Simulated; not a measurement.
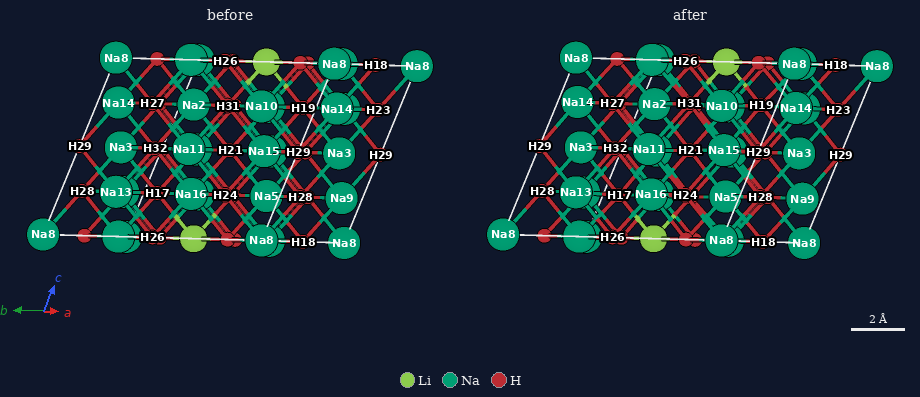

The structure of a defect cell of composition Na₁₅LiH₁₆ before (left) and after (right) a relaxation, at one scale.

A ball-and-stick model of the cell of the calculation, seen from a free direction.

Case: Li on a Na site (a), charge +0, atoms relaxed at the host's cell.

Level of theory: DFT PBE, scalar-relativistic, plane waves, PAW. Set-up: plane-wave cutoff 420 eV; k-point mesh 2 × 2 × 2; occupations gaussian; smearing width 0.01 eV; mesh shifted by (0.5, 0.5, 0.5); no spin polarisation; atoms relaxed in a fixed cell; force threshold 0.025 eV/Å; at most 45 steps.

### What changed between the two?

Over 2 accepted moves (3 points after the start) the energy falls by 83.5 meV per cell of the calculation. The largest force component goes from 0.2 to 0.0071 eV/Å. 1 step only repeated the SCF at the same geometry. The largest moves, 0.12 Å, are those of H atoms. By element the largest moves are H 0.12 Å, Na 0.04 Å. Li stays in place. The cell doesn't change. Among the contacts that change: H–Li 2.415 → 2.296 Å, H–Na 2.415 → 2.535 Å, H–Na 2.415 → 2.445 Å, H–Na 2.415 → 2.388 Å. Bond angles that change, for instance: H–Na–H 90.0° → 85.6°, Na–H–Na 180.0° → 175.6°, H–Na–H 90.0° → 92.9°.

Limits of the set-up: the periodic images lie only 8.4 Å apart, so the values are limited by the cell's size.

Timing: the PBE relaxation behind this (32 atoms in its input) took 7.2 s of wall time on 4 threads of Arm Neoverse V2, with a peak memory of 0.79 GiB. Launch command: `dft run input.yaml --threads 4 --pin off --max-ram 6144MiB --backend cpu --events-out ev --progress --plain --runs-dir out`. The machine was shared, so the time is rough. The program was a development build.
